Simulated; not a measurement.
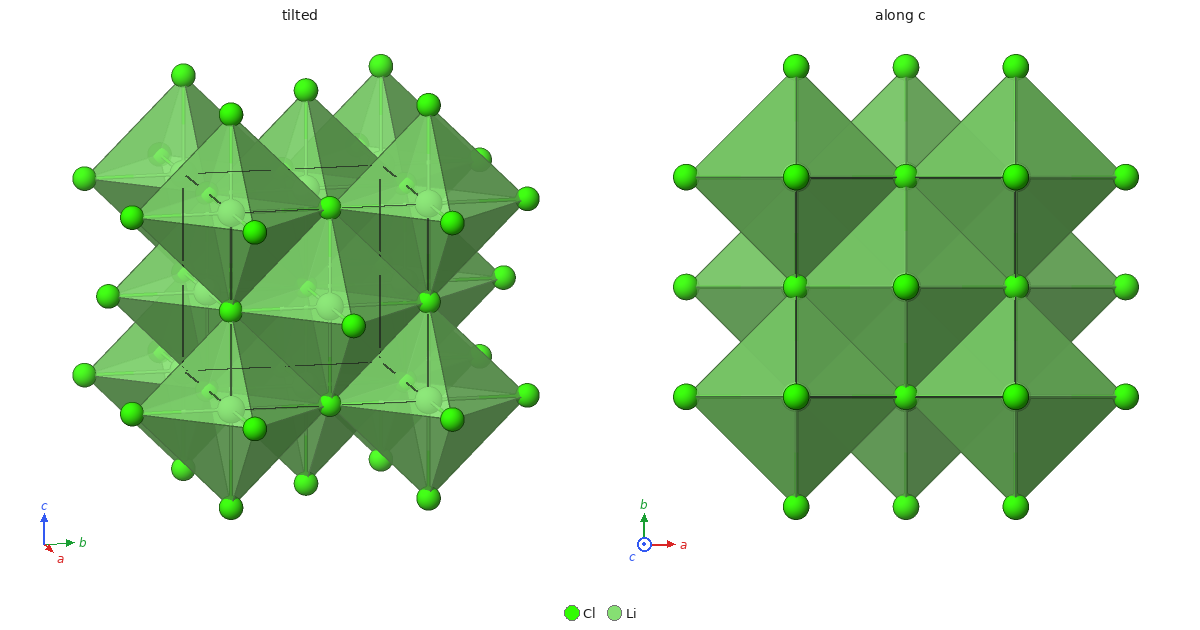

View slightly off an axis and along the c axis, drawn as a polyhedral model. The wireframe shows the drawn cell (a repeat of the simulation cell). Some atoms of the next cells are drawn as well.

LiCl, a = 5.182 Å, b = 5.182 Å, c = 5.112 Å, α = 90.00°, β = 90.00°, γ = 90.00°. Strictly the space group is I4/mmm (No. 139, within 0.01 Å). It is a distorted form of a face-centred cubic structure, space group Fm-3m (No. 225) within 0.25 Å: rock salt (NaCl type). It goes back to a structure based on an entry of the Crystallography Open Database. The cell was then strained or its atoms displaced on purpose. The program was used for an electronic-structure calculation on it.

This one geometry was computed with an electronic-structure code (DFT, plane waves, PAW) at three levels of theory: HSE06, PBE and r2SCAN. It was relaxed with r2SCAN and then strained.

Question: How does the band gap change with the level of theory?

Answer: PBE: a gap of 6.22 eV, direct; r2SCAN: a gap of 7.11 eV, direct; HSE06: a gap of 7.61 eV, direct.

Question: Collect the results in a table.

Answer:
| level | cutoff (eV) | k-mesh of the run's cell | gap (eV) | pressure (GPa) |
| --- | --- | --- | --- | --- |
| HSE06 | 420 | 6×6×6 | 7.61 | -0.8 |
| PBE | 420 | 8×8×8 | 6.22 | -0.1 |
| r2SCAN | 500 | 8×8×8 | 7.11 | -0.9 |

Gaps are taken on the k-mesh, the band path or extra points of each run.

Wall times with 2 atoms in the input: PBE single point, 0.54 s; r2SCAN single point, 1.3 s; HSE06 single point, 13 s. They ran on 4 threads of Arm Neoverse V2. Launch command: `dft run input.yaml --threads 4 --pin off --max-ram 5529MiB --backend cpu --events-out ev --progress --plain --runs-dir out`. Each time covers all that its run computed. The hosts were shared, and the program was a development build.
